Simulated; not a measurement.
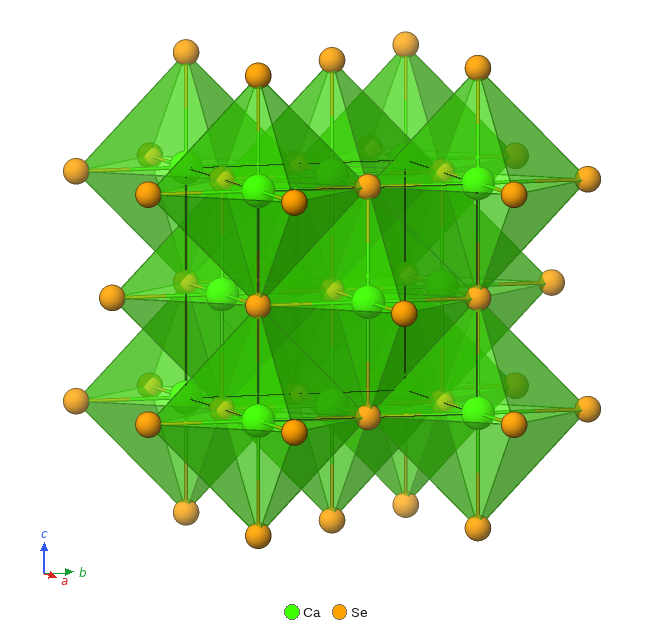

Polyhedral representation of a periodic structure, projected slightly off an axis. The conventional unit cell is outlined; an atom on or near a face, edge or corner is repeated at each equivalent position. Some atoms of the next cells are drawn as well. Cell: a = 5.99 Å, b = 5.99 Å, c = 5.99 Å, α = 90.00°, β = 90.00°, γ = 90.00°.

Shown is a structure as deposited in the Crystallography Open Database, scaled to 103.9 % of the listed volume, as it stood before any relaxation. It was run through an electronic-structure code as a DFT input.

Question: Summary of the structure:

Answer: The solid is CaSe. Its lattice is face-centred cubic, its space group Fm-3m (No. 225). Type of structure: rock salt (NaCl type). There are 8 atoms in the cell: 4 Ca, 4 Se. The polyhedra are CaSe6 octahedra; they share corners and edges. The coordination shell of Ca holds six Se in an octahedral arrangement at about 3.0 Å. Se is coordinated by six Ca in an octahedral arrangement at about 3.0 Å.

Electronic-structure method: unnamed code, DFT, PAW plane waves, r2SCAN. Parameters: a 500 eV plane-wave basis, k-points about 0.26 Å⁻¹ apart, Fermi-Dirac smearing of 0.019 eV, no spin polarisation.

Question: What is the band gap, if any?

Answer: A semiconductor at this level, with a gap of 2.64 eV on the k-mesh.

Question: State the Bader charges by element.

Answer: Ca +1.51 e; Se -1.51 e.

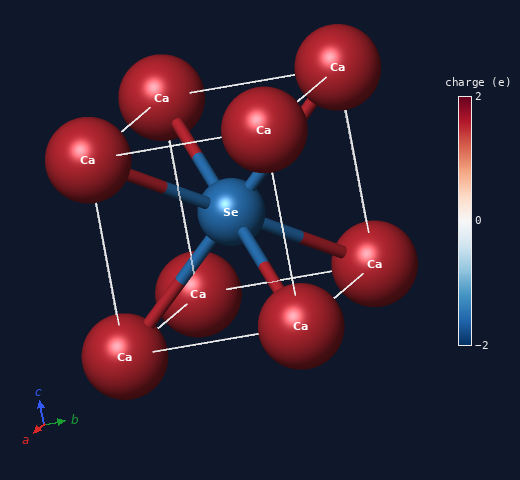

The atoms coloured by those charges. The run's cell of 2 atoms is drawn, so axes and origin can differ from the first picture.

Question: Does the calculation find this structure at rest?

Answer: No. All forces vanish to within 0.01 eV/Å. The pressure is -1.3 GPa, so the cell would contract.

The run behind this (2 atoms in its input) took 14 s of wall time on one thread (processor not recorded). The program was a development build.
